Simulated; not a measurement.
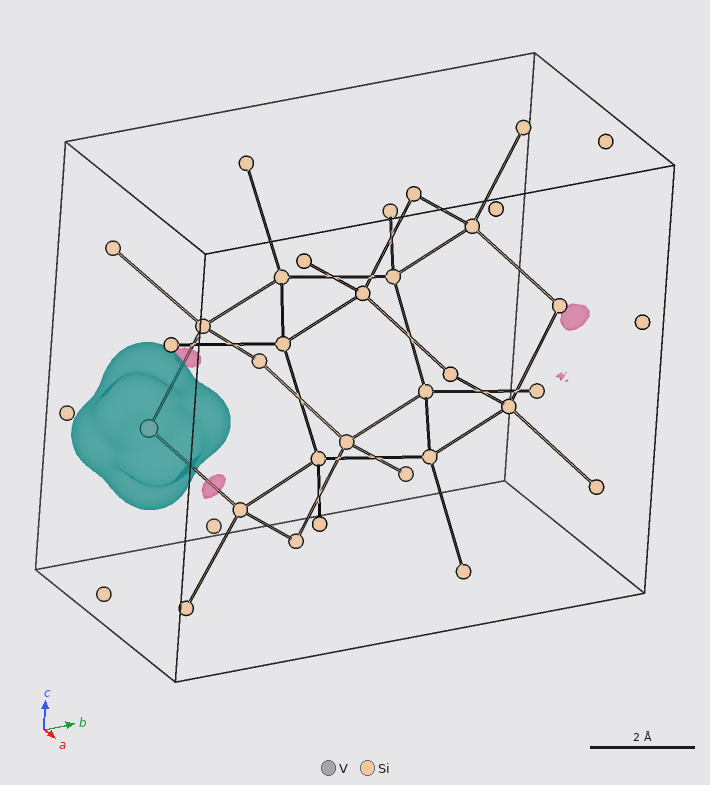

The picture shows: VSi$_{35}$ (cell with a defect). Isosurfaces of the spin density (up minus down) at +0.015 (teal) and −0.015 e/Å³ (pink), seen slightly off an axis. Sticks mark near contacts.

Spin-polarised.

All numbers below come from an electronic-structure code, DFT PBE, scalar-relativistic, plane waves, PAW.

The density is the valence pseudo-density of a PAW calculation; it isn't the true density close to the nuclei.

Which atoms carry the moments, and with what signs?

The largest spin moments sit on V: +1.0 μB in one cell of 36 atoms: a single local moment. The cell of the calculation (36 atoms) carries 1.0 μB of net spin moment.

The PBE relaxation behind this (36 atoms in its input) took 2.9 min on 4 threads of Arm Neoverse V2, with a peak memory of 2 GiB. The host was shared, so the time is rough. The program was a development build.
